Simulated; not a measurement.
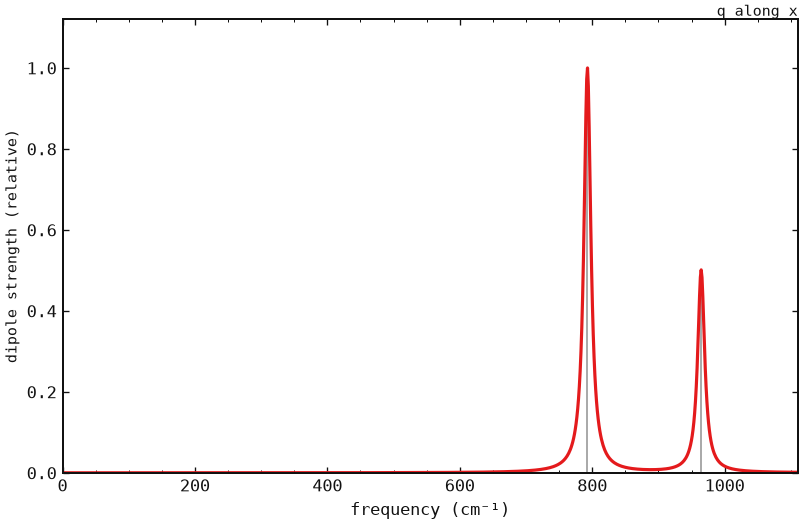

The plot gives the computed polar optical modes, transverse and longitudinal, approaching the zone centre along x. Lines are broadened by Lorentzians of 13 cm⁻¹ full width; the spectrum is scaled to its strongest line.

Method: optical phonons of an insulator on the approach to the zone centre along x, y and z with the field of polar modes, imaginary frequencies are negative; plane waves with PAW datasets. Level: PBE, no spin polarisation.

### For which of these solids was it computed?
A. SiC, F-43m (No. 216), 10.3 Å³/atom
B. BN, F-43m (No. 216), 6.1 Å³/atom
C. GaP, F-43m (No. 216), 21.3 Å³/atom

A, SiC: strongest line at 792.7, highest clear line at 964.5 cm⁻¹. The others give: GaP, strongest line at 336.4, highest clear line at 371.4 cm⁻¹; BN, strongest line at 1001.5, highest clear line at 1238.2 cm⁻¹.

For GaP, limits of the calculation: response not fully shown to be converged on the k mesh.

Run times: 3 timed runs behind this (PBE phonon) needed 13 to 50 s of wall time each, on one thread of Intel Xeon Platinum 8259CL (Skylake/Cascade Lake) or Intel Xeon Platinum 8488C (Sapphire Rapids). The hosts were shared, and the program was a development build.
